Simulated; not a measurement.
```xyz
33
Lattice="5.4711 -5.4711 -5.4711 -5.4711 -5.4711 5.4711 -5.4711 5.4711 -5.4711" Properties=species:S:1:pos:R:3 pbc="T T T"
Al   -2.6377   -0.0860   -2.6383
Al   -2.6380   -2.6388   -0.0861
Al   -2.7869   -5.5144    2.6407
Al   -5.5134    2.6405   -2.7875
Al   -2.7868    2.6404   -5.5141
Al   -0.1012   -5.4660   -5.4659
Al   -5.5133   -2.7878    2.6407
Al    2.6412   -5.5142   -2.7875
Al   -5.0387   -5.0396   -5.0394
Al   -2.7237   -2.7250   -5.6876
Al   -2.7239   -5.6879   -2.7246
Al   -0.0855   -2.6387   -2.6384
Al    2.6412   -2.7878   -5.5139
Al   -5.4651   -0.1021   -5.4657
Al   -5.6869   -2.7251   -2.7245
Al   -5.4652   -5.4659   -0.1019
P    -4.1696    1.2923   -1.3990
P    -4.1697   -1.3991    1.2924
P    -4.0934   -4.0943    3.9724
P    -1.3387   -1.3396   -6.9522
P    -4.0934    3.9723   -4.0942
P    -1.5309   -4.0115   -4.0110
P    -1.3387   -6.9525   -1.3393
P     1.2932   -4.1705   -1.3990
P     3.9731   -4.0944   -4.0942
P    -4.0103   -1.5320   -4.0110
P    -4.0103   -4.0115   -1.5316
P    -1.1691   -1.1699   -1.1696
P     1.2930   -1.3991   -4.1703
P    -1.3984   -4.1705    1.2926
P    -6.9515   -1.3397   -1.3395
P    -1.3984    1.2923   -4.1701
B    -3.6622   -3.6631   -3.6628
```

Theory: DFT PBEsol, scalar-relativistic, plane waves, PAW.

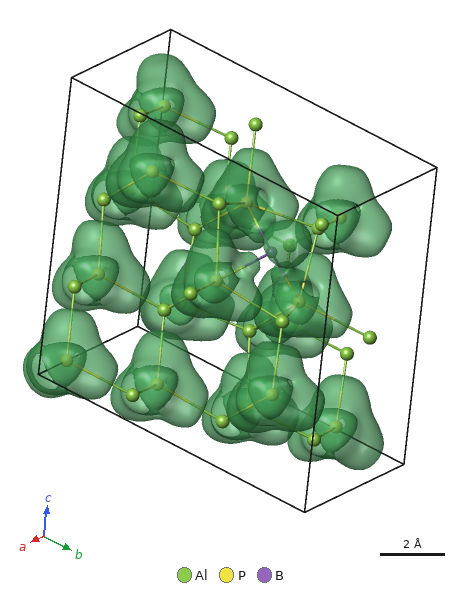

Al16BP16 (cell charge +1, with a compensating background) (cell with a defect). Isosurface of the ELF at 0.7 (green), seen slightly off an axis. Core shells and regions of very low density are left out. Sticks mark near contacts.

In a PAW calculation such maps are meaningful between the atoms, not at the nuclei.

Q: What do the ELF domains correspond to?

A: The surface consists of 16 regions on P in which the atom's valence shell and bonds are merged and one region wrapped around B (its valence shell), counted in one cell of 33 atoms. Regions shared between cells count once.

Values along some short contacts:
B–P (2.19 Å): the ELF peaks at about 0.80 between the atoms. Al–P (2.32 Å): the ELF peaks at about 0.95 between the atoms, as expected for a shared electron pair.

A run of the PBEsol relaxation behind this (33 atoms in its input) took 1.9 min of wall time on 4 threads of Intel Xeon Platinum 8259CL (Skylake/Cascade Lake), with a peak memory of 1.6 GiB. The command was `dft run input.yaml --threads 4 --pin off --max-ram 8192MiB --backend cpu --events-out ev --progress --plain --runs-dir out`. The host was shared with other jobs. The program was a development build.
